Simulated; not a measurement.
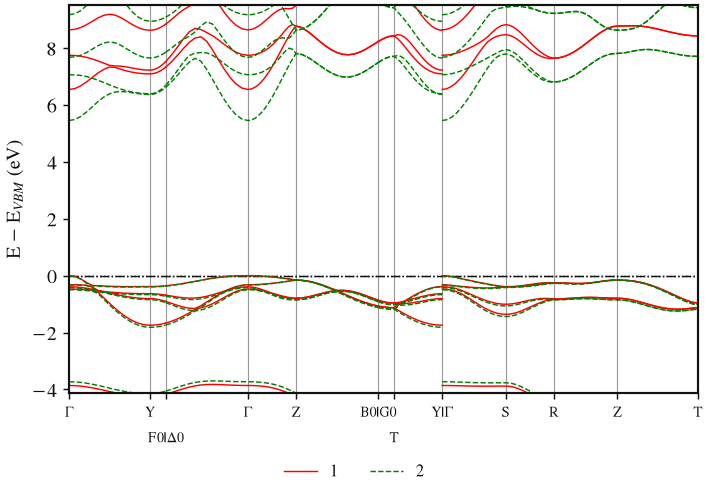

Band structures of HCl, space group Cmc2_1, 4 atoms in the cell, by two methods on the same cell. Each is counted from its own valence-band top.

Which curve is which? The methods: LDA, r2SCAN.

1 is r2SCAN; 2 is LDA. r2SCAN gives a gap of 6.55 eV along the path and LDA gives a gap of 5.45 eV along the path.

Settings. r2SCAN: DFT r2SCAN, scalar-relativistic, plane waves, PAW, no spin polarisation, 6×6×4 k mesh, 500 eV cutoff, Gaussian smearing of 0.02 eV. LDA: DFT LDA, scalar-relativistic, plane waves, PAW, no spin polarisation, 6×6×4 k mesh, 420 eV cutoff, Gaussian smearing of 0.02 eV.

The atoms aren't at rest in this cell (largest force 0.3 eV/Å), so the relaxed material can differ.

Wall time of the runs with 4 atoms in the input: LDA single point, 62 s; r2SCAN single point, 86 s. They ran on one thread of Arm Neoverse V1. This isn't a like-for-like benchmark. The hosts were shared, and the program was a development build.
